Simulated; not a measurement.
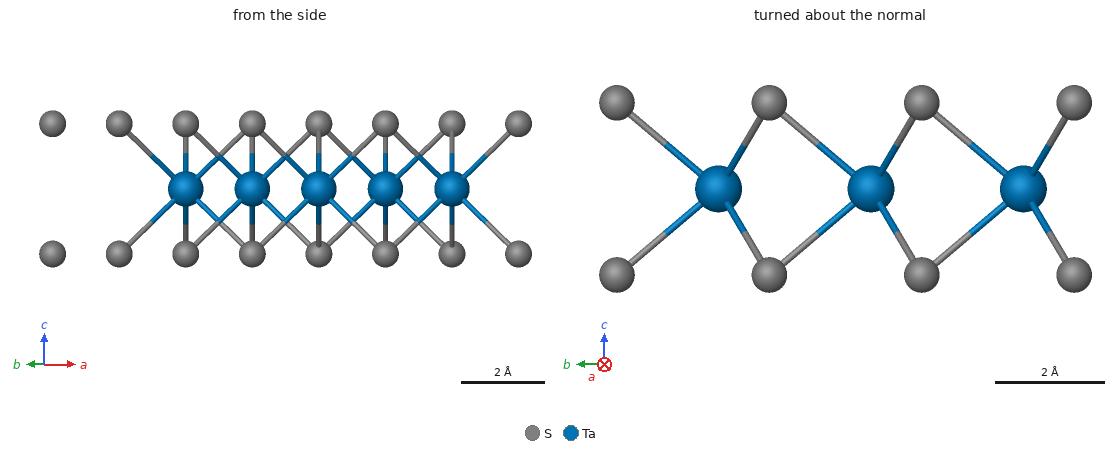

A ball-and-stick picture of a periodic sheet, seen from the side and turned about the normal. The surface normal points up in side views; the vacuum is left out. 2×3 cells are drawn in the plane, with atoms at the edges repeated.

The cell holds 1 Ta, 2 S.

### Name the terminations.

The top face ends in S, the bottom face in S. The two faces are alike.

### What is the thickness of the slab?

About 3.2 Å from the lowest to the highest atom.

### State the number of planes and their content from above.

Three planes: S / Ta / S.

### How are the atoms bonded?

The neighbours of S are three Ta in a trigonal pyramidal arrangement at about 2.5 Å. Ta sits among six S in a trigonal prismatic arrangement at about 2.5 Å. Some metal-metal contacts may not be counted. The contacts within bonding distance build TaS2 layers parallel to the surface.

Provenance: a structure based on an entry of the Materials Project, from which a slab or single sheet was cut. The cell was then strained or its atoms displaced on purpose. The atoms were relaxed in a fixed cell with the program, DFT PBE+D3(BJ), scalar-relativistic, plane waves, PAW.

Time and hardware: the PBE+D3(BJ) relaxation behind this (3 atoms in its input) needed 42 s on one thread (processor not recorded). Command: `dft run input.yaml --threads 1 --pin off --max-ram 3072MiB --backend cpu --events-out ev --progress --plain --runs-dir out`. The program was a development build.
